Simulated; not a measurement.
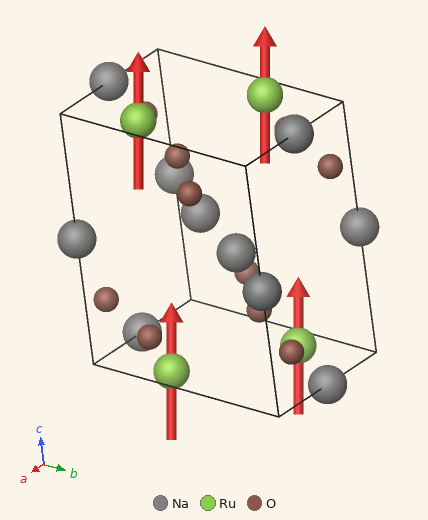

Drawn in the spheres-only manner and seen slightly off an axis. Lines trace the edges of the cell (the run's own, in a reduced setting). Arrows are the site magnetic moments above 0.25 μB (those induced on non-metal atoms are left out); longer means larger, and red and blue are up and down (without spin-orbit coupling the axis itself is arbitrary).

This is the state reached for Na2RuO3. All computed values are from the program, DFT PBE, scalar-relativistic, plane waves, PAW. Settings: E_cut = 420 eV, k-points about 0.17 Å⁻¹ apart, Gaussian smearing of 0.1 eV, collinear spins.

Describe the spin arrangement.

Answer. Ferromagnetic (within this cell). Site moments: 2 Ru +1.1 μB. The net spin moment of the whole cell is 4.0 μB, including what lies between the atoms and on sites without an arrow.

The initial geometry was a structure listed in the Materials Project. Relaxation method: unnamed code, DFT PBE, scalar-relativistic, plane waves, PAW.

Run time: the PBE cell relaxation behind this (12 atoms in its input) took 4.2 min of wall time on 4 threads of Arm Neoverse V2, with a peak memory of 1.8 GiB. The host was shared, so the time is rough. The program was a development build.
